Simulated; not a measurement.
ScHCl

Input file:

```
crystal:
  lattice:
    - [1.7358972915, 1.0022207685, 9.1697052405]
    - [-1.7358972915, 1.0022207685, 9.1697052405]
    - [0.0, -2.0044415371, 9.1697052405]
  atoms:
    - { symbol: Sc, position: [0.12136749, 0.12136749, 0.12136749] }
    - { symbol: Sc, position: [0.87863251, 0.87863251, 0.87863251] }
    - { symbol: Cl, position: [0.60369742, 0.60369742, 0.60369742] }
    - { symbol: Cl, position: [0.39630258, 0.39630258, 0.39630258] }
    - { symbol: H, position: [0.19363844, 0.19363844, 0.19363844] }
    - { symbol: H, position: [0.80636156, 0.80636156, 0.80636156] }
hamiltonian:
  xc: pbe
  pseudopotentials: { kind: paw }
kpoints:
  mp_grid: { grid: [9, 9, 9] }
scf:
  occupations: { method: fermi_dirac, width: 0.05 }
output:
  forces: true
  stress: true
  eigenvalues: true
  write_density: true
  write_potential: true
  elf: true
  volumetric_format: npy
```

Run with:

```sh
dft run input.yaml --threads 2 --pin off --max-ram 5120MiB --backend cpu --events-out ev --progress --plain --runs-dir out
```

Below, planes, directions and counts refer to the conventional cell (a = 3.47 Å, b = 3.47 Å, c = 27.51 Å, α = 90.00°, β = 90.00°, γ = 120.00°).

Space group R-3m; a cell that goes back to a database of computed crystals (as listed there, or changed since), not necessarily the ambient phase.

Computed with Kohn-Sham DFT of a periodic cell, PBE, built-in PAW.

The density is the valence pseudo-density of a PAW calculation; it isn't the true density close to the nuclei.

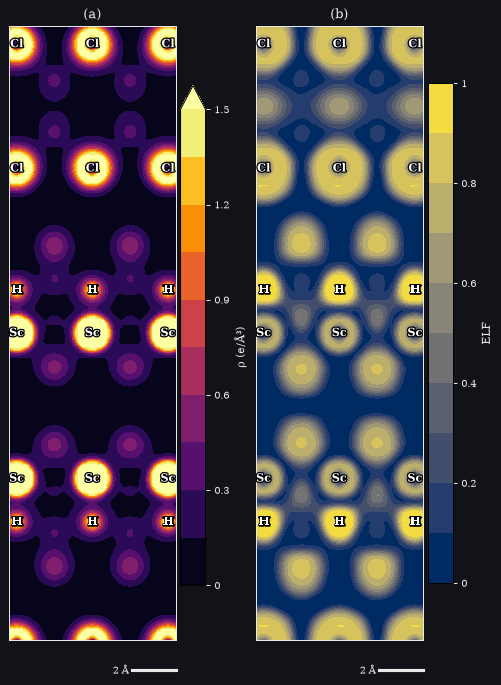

Figure 1. (a) valence charge density (pseudo); (b) ELF on the (100) plane of the conventional cell.

What does the map show?

Answer. Atoms in the plane: Sc, Cl and H.
Sc–H (1.99 Å): the density is about 0.4 e/Å³ at the midpoint; the ELF climbs to about 1 towards the hydrogen.
Between the atoms the lowest density in this plane is 0.004 e/Å³.
The features right at Sc lie inside the PAW spheres, where the map follows smoothed inner orbitals and isn't to be read closely.

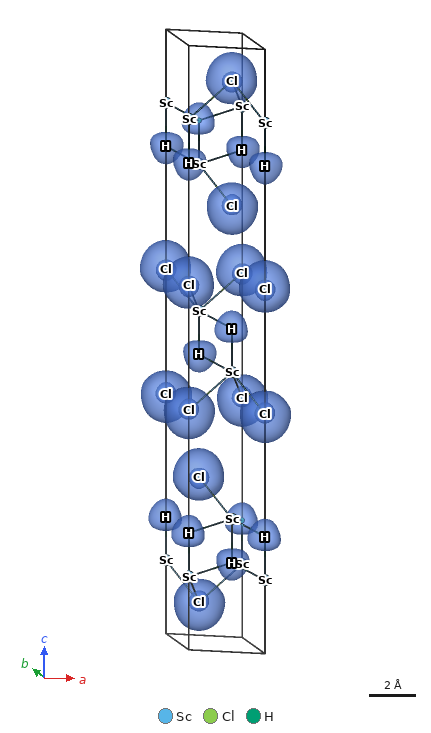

Figure 2. Isosurface of the ELF at 0.75 (blue), seen slightly off an axis. Core shells and regions of very low density are left out. Sticks mark near contacts.

What do the ELF domains correspond to?

Answer. The ELF exceeds this value in six regions around hydrogen nuclei and six regions wrapped around Cl (the valence shell of each), counted in one cell of 18 atoms. Any copies at cell faces, edges or corners count once. Profiles from the grid: Sc–Cl (2.57 Å): the ELF peaks at about 0.85 in the valence shell of Cl, 0.8 Å from its nucleus, and is about 0.30 at the midpoint.

Does the calculation make it a metal, or give it a gap?

Answer. It is metallic or semimetallic at this level of theory: no gap opens.

Timing: the PBE single point behind this (6 atoms in its input) took 7.9 s of wall time on 2 threads of Arm Neoverse V1, with a peak memory of 0.46 GiB. The host was shared with other jobs. The program was a development build.
